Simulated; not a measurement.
Run report: Ti12H, geometry relaxation (part 1 of 2)

The run: geometry relaxation of Ti12H (slab, 13 atoms in the cell). Method and program: DFT PBE, scalar-relativistic, plane waves, PAW, PAW set soft_1, no spin polarisation.

The structure derives from an entry of the Crystallography Open Database. The input holds or restrains some coordinates. Figures and captions count atoms from 1; the log counts them from 0 in places.

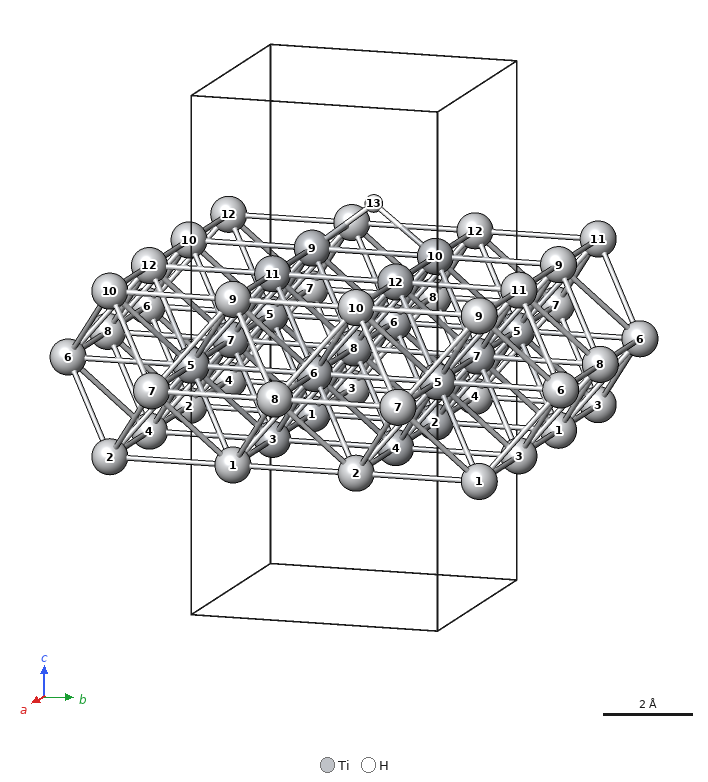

**Figure 1.** The structure as given in the input (ball-and-stick view of the cell of the calculation, with the vacuum cut short, seen slightly off an axis; neighbours outside the cell are drawn fainter; atoms are numbered from 1 in the order of the input). An atom can appear more than once, as a periodic image.

## Input file
```yaml
crystal:
  lattice:
    - [5.8150893847, 0.0, 0.0]
    - [0.0, 5.8150893847, 0.0]
    - [0.0, 0.0, 19.3059825436]
  atoms:
    - { symbol: Ti, position: [0.25, 0.25, 0.2071896621] }
    - { symbol: Ti, position: [0.25, 0.75, 0.2071896621] }
    - { symbol: Ti, position: [0.75, 0.25, 0.2071896621] }
    - { symbol: Ti, position: [0.75, 0.75, 0.2071896621] }
    - { symbol: Ti, position: [0.0, 0.0, 0.3057583574] }
    - { symbol: Ti, position: [0.0, 0.5, 0.3057583574] }
    - { symbol: Ti, position: [0.5, 0.0, 0.3057583574] }
    - { symbol: Ti, position: [0.5, 0.5, 0.3057583574] }
    - { symbol: Ti, position: [0.25, 0.25, 0.4043297214] }
    - { symbol: Ti, position: [0.25, 0.75, 0.4043297214] }
    - { symbol: Ti, position: [0.75, 0.25, 0.4043297214] }
    - { symbol: Ti, position: [0.75, 0.75, 0.4043297214] }
    - { symbol: H, position: [0.25, 0.5, 0.4624286737] }
basis:
  ecutwfc: 420
kpoints:
  mp_grid: { grid: [5, 5, 1] }
hamiltonian:
  xc: pbe
  pseudopotentials: { kind: paw, paw: { folder: soft_1 } }
scf:
  occupations: { method: gaussian, width: 0.1 }
output:
  forces: true
  eigenvalues: true
  write_density: true
  write_potential: true
  elf: true
  volumetric_format: npy
relax:
  adjacent_minimum: "off"
  f_tol: 0.025
  max_steps: 16
  constraints:
    - { sites: [0, 1, 2, 3, 4, 5, 6, 7, 8, 9, 10, 11] }
    - { sites: [12], fix: xy }
efield:
  axis: 3
  dipole_correction: true
  ramp_width: 0.04
```

Launch command:
```bash
dft run input.yaml --threads 4 --pin off --max-ram 12288MiB --backend cpu --events-out ev --progress --plain --runs-dir out
```

## Output
```
Engine: dft, aarch64-unknown-linux-gnu
Pseudopotentials: kind: paw
Pseudopotential: Ti, paw, valence charge 12, recommended cutoff 420 eV (normal), [file]
Pseudopotential: H, paw, valence charge 1, recommended cutoff 420 eV (normal), [file]
Functional definition: PBE
  parameter kappa = 0.804
  parameter beta = 0.06672455060314922
  exchange = pbe_x(kappa = kappa, mu = beta*pi^2/3)
  correlation = pbe_c(beta = beta)
Crystal: 13 atoms, lattice volume = 652.837 Å³
Basis set: ecut = 420 eV, 12829 PW (Γ), exchange–correlation on 80×80×270 points (8 copies of the dense FFT grid, shifted against one another)
Bands: 87, of which v1, the nominal top of the filled ones, is band 73 counted from 1 (72 counted from 0)
Symmetry: 4 space group operations
Space group: Pmm2 (ITA 25), of the structure as read, at distance tolerance 8.7e-5 Å
k-points: 9 of 25
Non-local potential: Ti, projectors of the file, l = 0: 3, l = 1: 2, l = 2: 3, l = 3: 1
Non-local potential: H, projectors of the file, l = 0: 2, l = 1: 1
PAW form: soft (Blöchl's): semilocal exchange-correlation on the pseudo side does not see the compensation charge
PAW one-centre angular grid: Ti, 590 points (default); XC on 64 Gauss nodes
PAW one-centre angular grid: H, 110 points (default); XC on 64 Gauss nodes
Initial density: superposition of atomic densities (neutral atoms: chi_scale 0, normalization atom)
Initial wavefunctions: pseudopotential atomic-orbital guess
Functional: x = pbe(κ = 0.804, μ = 0.2195149727645171), c = pbe(β = 0.06672455060314922)
SCF iter   1: F=—  HF=-30022.223770 eV  |F-HF|=—  |Δ(HF+E_count)|=         —  Δρ=6.36e-2  dr2=1.58e2  ethr=3.10e-3  p=0.000 e·Å  D=2.28e-7 V/Å  ΔV_dip=-0.00 eV  dr2_dipole=8.34e-1  V_vac-E_F(+/−)=8.20/8.20 eV  ⟨swp⟩=11.1  Hψ=3909  notcnv=0
efield: sawtooth ramp at fractional position 0.8148 (placed from the atoms, in the widest stretch of the axis that holds none; the zero of the levels goes with the place), width 0.0400; the density the first Hamiltonian is built on has a dipole p = 0.000 e·Å; the dipole correction subtracts the counter field D = 2.28e-7 V/Å, which shifts the + side's vacuum level by -0.00 eV against the − side's; the planar-averaged density in the ramp window peaks in size at 4.6e-7 e/Å³
preconditioner: auto → LDOS  [metal: Δε(μ)=0.084 eV  Ē_g=2.994 eV  σ=0.100 eV  W_gap=0.43  n_scr=92 (ndim 8)  ℏωp=10.2 eV  f_vac=0.563  D(μ)=8.93/eV (n_scr^D=48)  β→1.0]
SCF iter   2: F=—  HF=-30041.585520 eV  |F-HF|=—  |Δ(HF+E_count)|=    1.94e1  Δρ=9.24e-2  dr2=5.96e2  ethr=3.10e-3  p=-0.176 e·Å  D=-4.88e-2 V/Å  ΔV_dip=0.94 eV  dr2_dipole=2.00e1  V_vac-E_F(+/−)=-0.04/-0.98 eV  ⟨swp⟩=14.8  Hψ=6196  notcnv=0  defer=66  recentre
SCF iter   3: F=—  HF=-30006.746546 eV  |F-HF|=—  |Δ(HF+E_count)|=    3.48e1  Δρ=1.75e-2  dr2=1.75e1  ethr=3.10e-3  p=0.037 e·Å  D=1.03e-2 V/Å  ΔV_dip=-0.20 eV  dr2_dipole=6.22e-1  V_vac-E_F(+/−)=5.79/6.01 eV  ⟨swp⟩=10.8  Hψ=4474  notcnv=0  defer=20
SCF iter   4: F=—  HF=-30005.076981 eV  |F-HF|=—  |Δ(HF+E_count)|=    1.67e0  Δρ=5.61e-3  dr2=1.11e0  ethr=3.10e-3  p=0.127 e·Å  D=3.51e-2 V/Å  ΔV_dip=-0.68 eV  dr2_dipole=4.25e-2  V_vac-E_F(+/−)=5.77/6.45 eV  ⟨swp⟩=4.7  Hψ=1421  notcnv=0  defer=34
SCF iter   5: F=—  HF=-30004.985579 eV  |F-HF|=—  |Δ(HF+E_count)|=   9.14e-2  Δρ=3.85e-3  dr2=5.46e-1  ethr=7.65e-4  p=0.071 e·Å  D=1.96e-2 V/Å  ΔV_dip=-0.38 eV  dr2_dipole=1.34e-2  V_vac-E_F(+/−)=5.31/5.69 eV  ⟨swp⟩=3.2  Hψ=959  notcnv=0  defer=33
SCF iter   6: F=—  HF=-30004.901214 eV  |F-HF|=—  |Δ(HF+E_count)|=   8.44e-2  Δρ=3.82e-3  dr2=4.26e-1  ethr=3.77e-4  p=0.007 e·Å  D=1.82e-3 V/Å  ΔV_dip=-0.04 eV  dr2_dipole=8.99e-6  V_vac-E_F(+/−)=4.63/4.67 eV  ⟨swp⟩=3.3  Hψ=1153  notcnv=0  defer=32
SCF iter   7: F=—  HF=-30004.869215 eV  |F-HF|=—  |Δ(HF+E_count)|=   3.20e-2  Δρ=1.46e-3  dr2=8.28e-2  ethr=2.94e-4  p=-0.024 e·Å  D=-6.76e-3 V/Å  ΔV_dip=0.13 eV  dr2_dipole=2.22e-2  V_vac-E_F(+/−)=4.26/4.13 eV  ⟨swp⟩=2.8  Hψ=1059  notcnv=0  defer=29
SCF iter   8: F=—  HF=-30004.870640 eV  |F-HF|=—  |Δ(HF+E_count)|=   1.43e-3  Δρ=8.35e-4  dr2=4.16e-2  ethr=5.71e-5  p=-0.039 e·Å  D=-1.09e-2 V/Å  ΔV_dip=0.21 eV  dr2_dipole=5.90e-3  V_vac-E_F(+/−)=4.01/3.80 eV  ⟨swp⟩=2.6  Hψ=891  notcnv=0  defer=28
SCF iter   9: F=—  HF=-30004.869003 eV  |F-HF|=—  |Δ(HF+E_count)|=   1.64e-3  Δρ=2.69e-4  dr2=3.00e-3  ethr=2.87e-5  p=-0.041 e·Å  D=-1.14e-2 V/Å  ΔV_dip=0.22 eV  dr2_dipole=5.36e-4  V_vac-E_F(+/−)=3.96/3.74 eV  ⟨swp⟩=2.0  Hψ=867  notcnv=0  defer=27
SCF iter  10: F=—  HF=-30004.869836 eV  |F-HF|=—  |Δ(HF+E_count)|=   8.32e-4  Δρ=1.37e-4  dr2=5.27e-4  ethr=2.07e-6  p=-0.036 e·Å  D=-1.01e-2 V/Å  ΔV_dip=0.20 eV  dr2_dipole=1.85e-5  V_vac-E_F(+/−)=4.02/3.83 eV  ⟨swp⟩=2.7  Hψ=1046  notcnv=0  defer=27
SCF iter  11: F=—  HF=-30004.870151 eV  |F-HF|=—  |Δ(HF+E_count)|=   3.15e-4  Δρ=7.81e-5  dr2=1.14e-4  ethr=3.63e-7  p=-0.035 e·Å  D=-9.61e-3 V/Å  ΔV_dip=0.19 eV  dr2_dipole=3.21e-5  V_vac-E_F(+/−)=4.01/3.83 eV  ⟨swp⟩=2.8  Hψ=1014  notcnv=0  defer=27
SCF iter  12: F=-30004.870163 eV  HF=-30004.870170 eV  |F-HF|=6.72e-6  |Δ(HF+E_count)|=   1.87e-5  Δρ=2.34e-5  dr2=1.48e-5  ethr=1.08e-8  p=-0.033 e·Å  D=-9.24e-3 V/Å  ΔV_dip=0.18 eV  dr2_dipole=1.78e-6  V_vac-E_F(+/−)=4.01/3.83 eV  ⟨swp⟩=34.4  Hψ=9508  notcnv=0
SCF 1 converged in 12 iterations: F = -30004.870163 eV  dr2 = 1.48e-5
  Residual-converged pass: ⟨swp⟩=1.0  Hψ=819  notcnv=0  max |occ|·‖R‖ = 7.1e-9 eV (tolerance 1.0e-8 eV)  dr2=1.48e-5  dr2_onsite=2.16e-7  max |Δocc| = 2.4e-10
  greatest PAW one-centre occupation: 0.999 electrons in one spin orbital (limit 2), on the Ti atom at site 6 (counted from 0), in its partial waves of l = 0
relax step   1: F+E_penalty+E_count = -30004.87016282 eV  Δ(F+E_penalty+E_count) = +0.000e0 eV  max|allowed force component| = 7.750e-1 eV/Å  Δτ_max = 0.0000 Å  (12 SCF iters, dr2 threshold 1.56e-5 eV, accepted)
Initial density: handed on by an earlier stage of this run
Initial wavefunctions: those handed on with the density
iter 1 solved again at ethr=1.30e-4 eV; its pass at ethr=3.10e-3 eV (dr2=1.88e-1 eV) is discarded
SCF iter   1: F=—  HF=-30004.964601 eV  |F-HF|=—  |Δ(HF+E_count)|=         —  Δρ=4.02e-3  dr2=1.72e-1  ethr=1.30e-4  p=-0.033 e·Å  D=-9.24e-3 V/Å  ΔV_dip=0.18 eV  dr2_dipole=4.57e-3  V_vac-E_F(+/−)=4.01/3.83 eV  ⟨swp⟩=1.1  Hψ=2222  notcnv=0  defer=16
efield: sawtooth ramp at fractional position 0.8148 (handed on by an earlier solve), width 0.0400; the density the first Hamiltonian is built on has a dipole p = -0.033 e·Å; the dipole correction subtracts the counter field D = -9.24e-3 V/Å, which shifts the + side's vacuum level by +0.18 eV against the − side's; the planar-averaged density in the ramp window peaks in size at 3.4e-6 e/Å³
preconditioner: auto → LDOS  [metal: Δε(μ)=0.045 eV  Ē_g=2.237 eV  σ=0.100 eV  W_gap=0.25  n_scr=92 (ndim 8)  ℏωp=10.2 eV  f_vac=0.583  D(μ)=27.22/eV (n_scr^D=252)  β→1.0]
SCF iter   2: F=—  HF=-30004.942205 eV  |F-HF|=—  |Δ(HF+E_count)|=   2.24e-2  Δρ=1.64e-3  dr2=2.52e-2  ethr=1.18e-4  p=-0.047 e·Å  D=-1.31e-2 V/Å  ΔV_dip=0.25 eV  dr2_dipole=1.34e-3  V_vac-E_F(+/−)=4.08/3.83 eV  ⟨swp⟩=2.2  Hψ=1016  notcnv=0  defer=16
SCF iter   3: F=—  HF=-30004.942866 eV  |F-HF|=—  |Δ(HF+E_count)|=   6.61e-4  Δρ=6.97e-4  dr2=5.59e-3  ethr=1.74e-5  p=-0.047 e·Å  D=-1.31e-2 V/Å  ΔV_dip=0.25 eV  dr2_dipole=1.65e-4  V_vac-E_F(+/−)=4.08/3.83 eV  ⟨swp⟩=2.9  Hψ=1459  notcnv=0  defer=16
SCF iter   4: F=—  HF=-30004.942501 eV  |F-HF|=—  |Δ(HF+E_count)|=   3.65e-4  Δρ=1.95e-4  dr2=5.29e-4  ethr=3.86e-6  p=-0.049 e·Å  D=-1.36e-2 V/Å  ΔV_dip=0.26 eV  dr2_dipole=7.51e-6  V_vac-E_F(+/−)=4.09/3.83 eV  ⟨swp⟩=2.0  Hψ=1123  notcnv=0  defer=16
SCF iter   5: F=—  HF=-30004.942487 eV  |F-HF|=—  |Δ(HF+E_count)|=   1.39e-5  Δρ=1.03e-4  dr2=1.65e-4  ethr=3.65e-7  p=-0.050 e·Å  D=-1.39e-2 V/Å  ΔV_dip=0.27 eV  dr2_dipole=7.80e-6  V_vac-E_F(+/−)=4.09/3.83 eV  ⟨swp⟩=2.1  Hψ=988  notcnv=0  defer=16
SCF iter   6: F=-30004.942484 eV  HF=-30004.942490 eV  |F-HF|=6.51e-6  |Δ(HF+E_count)|=   3.35e-6  Δρ=2.59e-5  dr2=1.44e-5  ethr=2.59e-8  p=-0.051 e·Å  D=-1.41e-2 V/Å  ΔV_dip=0.27 eV  dr2_dipole=8.19e-7  V_vac-E_F(+/−)=4.10/3.83 eV  ⟨swp⟩=23.9  Hψ=7549  notcnv=0
SCF 2 converged in 6 iterations: F = -30004.942484 eV  dr2 = 1.44e-5
relax step   2: F+E_penalty+E_count = -30004.94248356 eV  Δ(F+E_penalty+E_count) = -7.232e-2 eV  max|allowed force component| = 1.932e-2 eV/Å  Δτ_max = 0.1856 Å  (6 SCF iters, dr2 threshold 3.75e-5 eV, accepted)
iter 1 solved again at ethr=1.02e-8 eV; its pass at ethr=3.10e-3 eV (dr2=1.48e-5 eV) is discarded
SCF iter   1: F=—  HF=-30004.942083 eV  |F-HF|=—  |Δ(HF+E_count)|=         —  Δρ=2.61e-5  dr2=1.48e-5  ethr=1.02e-8  p=-0.051 e·Å  D=-1.41e-2 V/Å  ΔV_dip=0.27 eV  dr2_dipole=9.14e-7  V_vac-E_F(+/−)=4.10/3.83 eV  ⟨swp⟩=1.0  Hψ=1890  notcnv=0
efield: sawtooth ramp at fractional position 0.8148 (handed on by an earlier solve), width 0.0400; the density the first Hamiltonian is built on has a dipole p = -0.051 e·Å; the dipole correction subtracts the counter field D = -1.41e-2 V/Å, which shifts the + side's vacuum level by +0.27 eV against the − side's; the planar-averaged density in the ramp window peaks in size at 3.7e-6 e/Å³
preconditioner: auto → LDOS  [metal: Δε(μ)=0.044 eV  Ē_g=2.237 eV  σ=0.100 eV  W_gap=0.24  n_scr=92 (ndim 8)  ℏωp=10.2 eV  f_vac=0.583  D(μ)=27.63/eV (n_scr^D=252)  β→1.0]
SCF iter   2: F=—  HF=-30004.942494 eV  |F-HF|=—  |Δ(HF+E_count)|=   4.12e-4  Δρ=1.57e-5  dr2=4.18e-6  ethr=1.02e-8  p=-0.051 e·Å  D=-1.43e-2 V/Å  ΔV_dip=0.28 eV  dr2_dipole=7.32e-9  V_vac-E_F(+/−)=4.10/3.82 eV  ⟨swp⟩=2.0  Hψ=1111  notcnv=0
SCF iter   3: F=—  HF=-30004.942495 eV  |F-HF|=—  |Δ(HF+E_count)|=   1.02e-6  Δρ=1.21e-5  dr2=2.04e-6  ethr=2.89e-9  p=-0.052 e·Å  D=-1.43e-2 V/Å  ΔV_dip=0.28 eV  dr2_dipole=1.00e-7  V_vac-E_F(+/−)=4.10/3.82 eV  ⟨swp⟩=2.0  Hψ=1237  notcnv=0
SCF iter   4: F=—  HF=-30004.942495 eV  |F-HF|=—  |Δ(HF+E_count)|=   1.07e-7  Δρ=2.61e-6  dr2=1.04e-7  ethr=1.41e-9  p=-0.052 e·Å  D=-1.44e-2 V/Å  ΔV_dip=0.28 eV  dr2_dipole=3.80e-9  V_vac-E_F(+/−)=4.10/3.82 eV  ⟨swp⟩=2.0  Hψ=1187  notcnv=0
SCF iter   5: F=-30004.942495 eV  HF=-30004.942495 eV  |F-HF|=1.05e-8  |Δ(HF+E_count)|=   7.29e-9  Δρ=1.45e-6  dr2=2.84e-8  ethr=6.90e-11  p=-0.052 e·Å  D=-1.44e-2 V/Å  ΔV_dip=0.28 eV  dr2_dipole=4.40e-13  V_vac-E_F(+/−)=4.10/3.82 eV  ⟨swp⟩=13.3  Hψ=5260  notcnv=0
SCF 3 converged in 5 iterations: F = -30004.942495 eV  dr2 = 2.84e-8
relax step   3: F+E_penalty+E_count = -30004.94249541 eV  Δ(F+E_penalty+E_count) = -1.185e-5 eV  max|allowed force component| = 1.851e-2 eV/Å  Δτ_max = 0.0000 Å  (5 SCF iters, accepted)
```

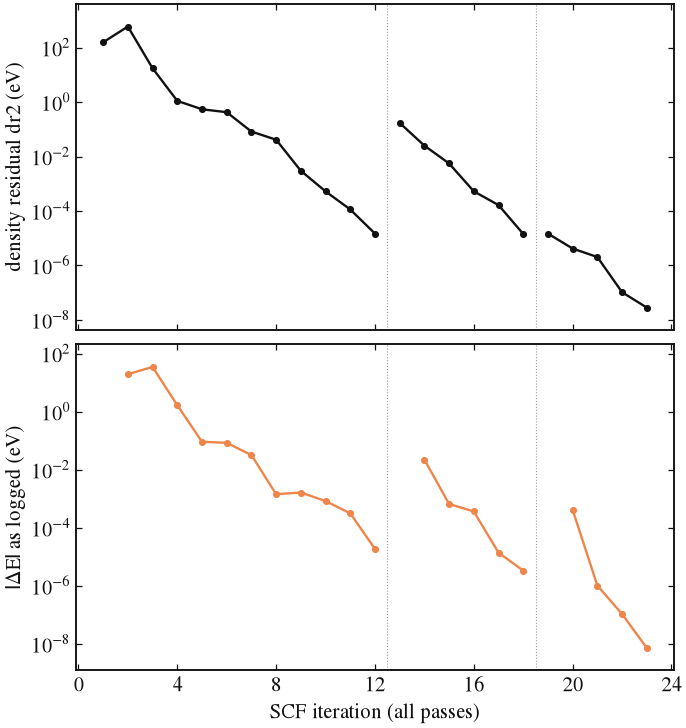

**Figure 2.** Convergence of the self-consistent field: density residual dr2 and size of the energy change against the SCF iteration. The dotted lines part the SCF passes of the relaxation: geometry steps, rejected trials and re-solves on a re-selected basis. The passes take 12, 6 and 5 iterations.

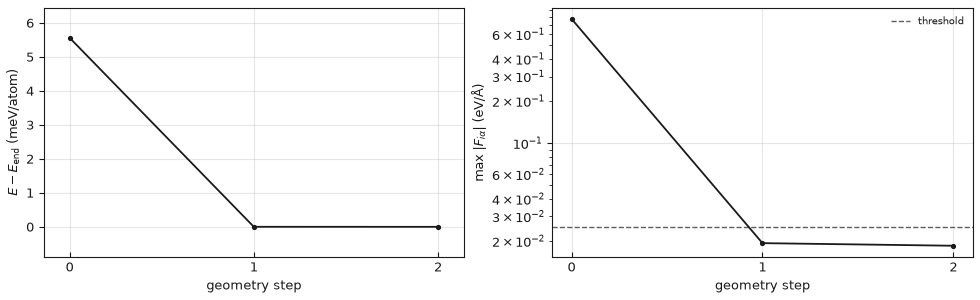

**Figure 3.** Progress of the restrained relaxation, step by step (the first geometry is step 0 here and step 1 in the log).

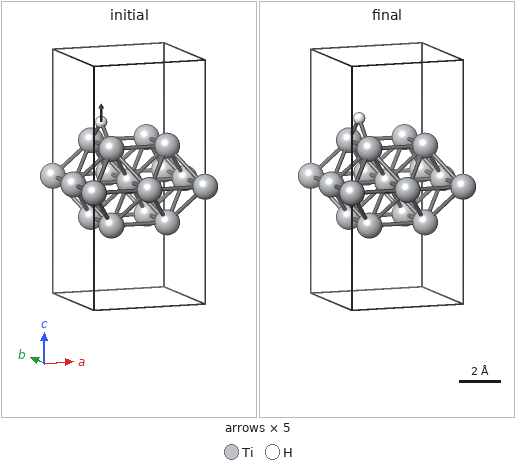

**Figure 4.** Before (left) and after (right) the restrained relaxation, at one scale (ball-and-stick view of the cell of the calculation, with the vacuum cut short, seen slightly off an axis). The black arrows give the displacements, magnified 5 times. The energy falls by 5.6 meV per atom in 2 geometry steps. The largest force component left free by the constraints goes from 0.78 to 0.019 eV/Å. The atom that moves furthest is H13 (0.19 Å). Ti stays in place. The lattice vectors keep their values. Distances before and after: Ti10–H13 1.836 → 1.955 Å. Among the angles that change: Ti9–H13–Ti10 104.7° → 96.1°. (Atoms are counted from 1 in the order of the input.)

Cost: a run of the PBE relaxation behind this (13 atoms in its input) took 19 s of wall time on 4 threads of AMD EPYC 9R45 (Zen 5), with a peak memory of 1.6 GiB. The host was shared with other jobs. The program was a development build.
